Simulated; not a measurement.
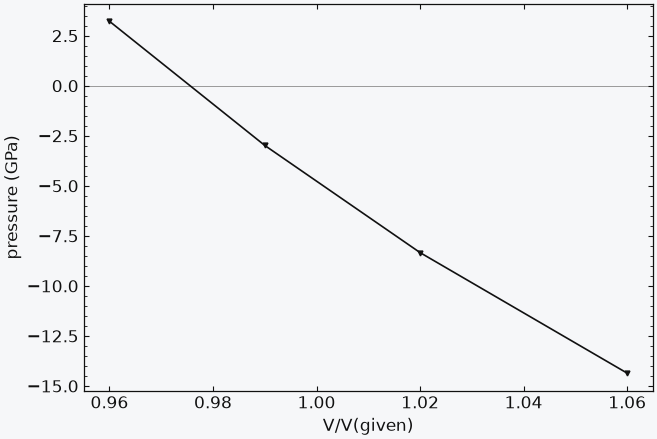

Plotted: pressure against V/V(given) for ScB₂, space group P6/mmm (No. 191).

The given structure:
```cif
data_structure
_symmetry_space_group_name_H-M 'P 1'
_symmetry_Int_Tables_number 1
_cell_length_a 3.1500
_cell_length_b 3.1500
_cell_length_c 3.5200
_cell_angle_alpha 90.000
_cell_angle_beta 90.000
_cell_angle_gamma 120.000
_cell_volume 30.25
loop_
_atom_site_label
_atom_site_type_symbol
_atom_site_fract_x
_atom_site_fract_y
_atom_site_fract_z
_atom_site_occupancy
Sc1 Sc 0.00000 0.00000 0.00000 1
B1 B 0.33333 0.66667 0.50000 1
B2 B 0.66667 0.33333 0.50000 1
```

Method: periodic Kohn-Sham DFT of a crystal at fixed atoms, scaled to the stated factor times the given cell; pressure positive in compression. Level: PBEsol.

method frozen-core PAW; relativity scalar; k mesh 12×12×9; occupations Fermi–Dirac; smearing width 0.03 eV; wave cutoff 420 eV; PAW set soft_2.

V(given) is 10.08 Å³/atom.

From this curve and the settings, what does the calculation give for the largest field gradient Vzz at the same points?

The largest field gradient Vzz falls from 1.392 1e21 V/m² at V/V(given) 0.96 to 1.322 1e21 V/m² at 1.06.

```json
{"V/V(given)": "0.96", "largest field gradient Vzz (1e21 V/m²)": "1.392"}
{"V/V(given)": "0.99", "largest field gradient Vzz (1e21 V/m²)": "1.369"}
{"V/V(given)": "1.02", "largest field gradient Vzz (1e21 V/m²)": "1.348"}
{"V/V(given)": "1.06", "largest field gradient Vzz (1e21 V/m²)": "1.322"}
```

Limits of the calculation: PAW files made with PBE; no gap: field gradients move with the k mesh; the atomic fractions, and in a volume scan the shape, are frozen while scaling, which makes layered, chain and framework solids too stiff.

Run times: 4 timed runs behind this (inputs of 3 atoms) took 3.3 to 3.7 s of wall time each, on one thread of Arm Neoverse V1. Launch command: `dft run input.yaml --threads 1 --pin off --max-ram 4096MiB --backend cpu --events-out ev --progress --plain --runs-dir out`. The hosts were shared with other jobs. The program was a development build.
